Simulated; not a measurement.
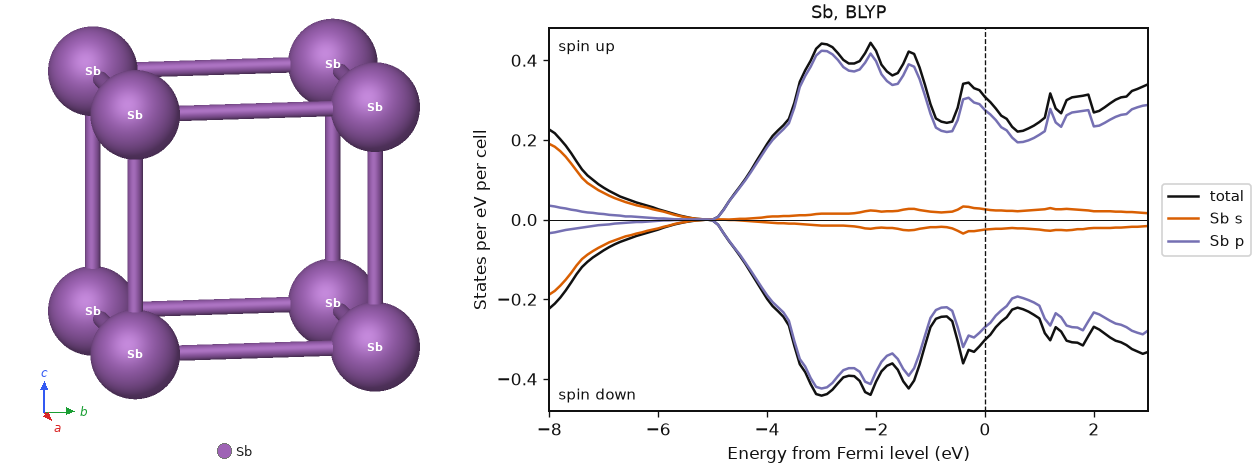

Density of states of simple cubic Sb, space group Pm-3m (No. 221), 1 atom in the cell (cubic a = 3.160 Å), beside the structure. Level of theory: BLYP with D4 dispersion, all-electron LAPW, collinear spin, random start that ends with little or no moment, no spin-orbit coupling, 8×8×8 k mesh in the self-consistent step, Fermi-Dirac smearing of 0.01 eV. Energies are counted from the Fermi level. The partial curves are projected on atomic shells. Spin-down states are drawn negative.

It is a metal. The density of states at the Fermi level is about 0.61 per eV and cell (mean within 0.25 eV). By projected weight, the states within 0.3 eV of the Fermi level are Sb p almost alone. At the Fermi level spin up gives about 0.31 and spin down about 0.3 states per eV, a polarisation (up − down)/(up + down) of about 0.0.

The density of states comes from the program's own step for it, whose mesh and broadening can differ from those of the self-consistent step. Spin-orbit coupling is left out, which matters for Sb. The cell is at −3 GPa in this functional. This isn't the form of Sb at room conditions, which is rhombohedral.

Time and hardware: a run of the calculation behind this took 11 s (wall time) on one thread of Intel Xeon Platinum 8259CL (Skylake/Cascade Lake), with a peak memory of 0.34 GiB. Launch command: `dft run input.yaml --threads 1 --pin off --max-ram 2560MiB --backend cpu --events-out ev --progress --plain --runs-dir out`. The host was shared with other jobs. The program was a development build.
